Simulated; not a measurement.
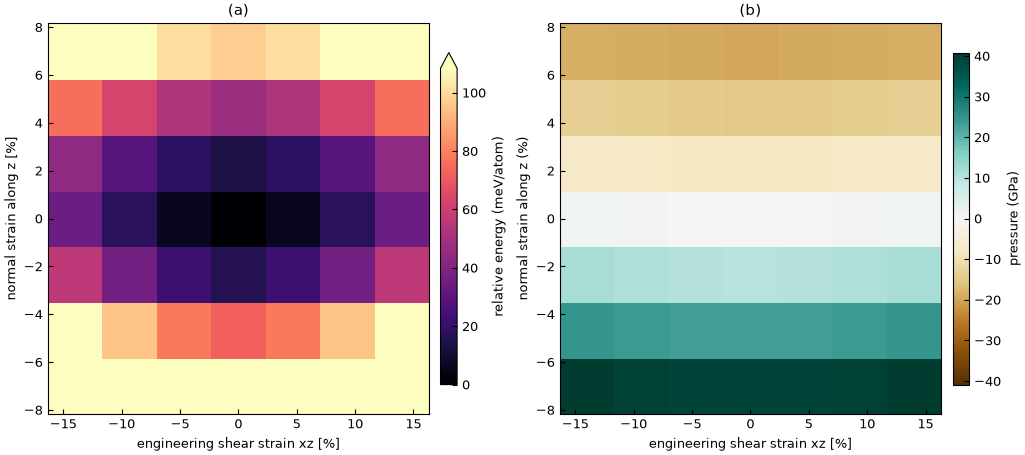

W3N4 (Pm-3m, No. 221; 7 atoms in the cell). The energy is mapped over two homogeneous strains (x, y and z along the cube axes). Coordinates scanned: (1) engineering shear strain xz; (2) normal strain along z. Nothing is relaxed (symmetry fixes all fractional coordinates). The grid has 7 × 7 points; 28 points were computed and 21 follow by symmetry. Points are written as (first, second). Energies: meV/atom, counted from the lowest grid point. Computed with an electronic-structure code, DFT LDA, scalar-relativistic, plane waves, PAW. Settings: cutoff 520 eV, k-mesh 10×10×10, gaussian smearing 0.15 eV, no spin polarisation.

Panel (a) is the energy and panel (b) the computed pressure on the same grid.

Drawn: one coloured cell a grid point, one colour for all values above the top of the scale.

> How does the pressure vary over the map, and what is it at the lowest grid point?

It runs from −20 GPa at (0.0 %, 7.00 %) to 41 GPa at (−14.0 %, −7.00 %). At the lowest grid point, (0.0 %, 0.00 %), it is 0 GPa.

| normal strain along z ↓, engineering shear strain xz → | −14.0 | −9.3 | −4.7 | 0.0 | 4.7 | 9.3 | 14.0 |
| --- | --- | --- | --- | --- | --- | --- | --- |
| 7.00 | −19 | −19 | −19 | −20 | −19 | −19 | −19 |
| 4.67 | −14 | −14 | −15 | −15 | −15 | −14 | −14 |
| 2.33 | −7 | −8 | −8 | −8 | −8 | −8 | −7 |
| 0.00 | 1 | 1 | 0 | 0 | 0 | 1 | 1 |
| −2.33 | 12 | 11 | 10 | 10 | 10 | 11 | 12 |
| −4.67 | 25 | 24 | 23 | 23 | 23 | 24 | 25 |
| −7.00 | 41 | 40 | 39 | 39 | 39 | 40 | 41 |

PAW datasets: the set soft_1.

The run behind this (7 atoms in its input) took 14 min of wall time on 4 threads of Arm Neoverse N1. Launch command: `dft run input.yaml --threads 4 --pin off --max-ram 8192MiB --backend cpu --events-out ev --progress --plain --runs-dir out`. The host was shared, so the time is rough. The program was a development build.
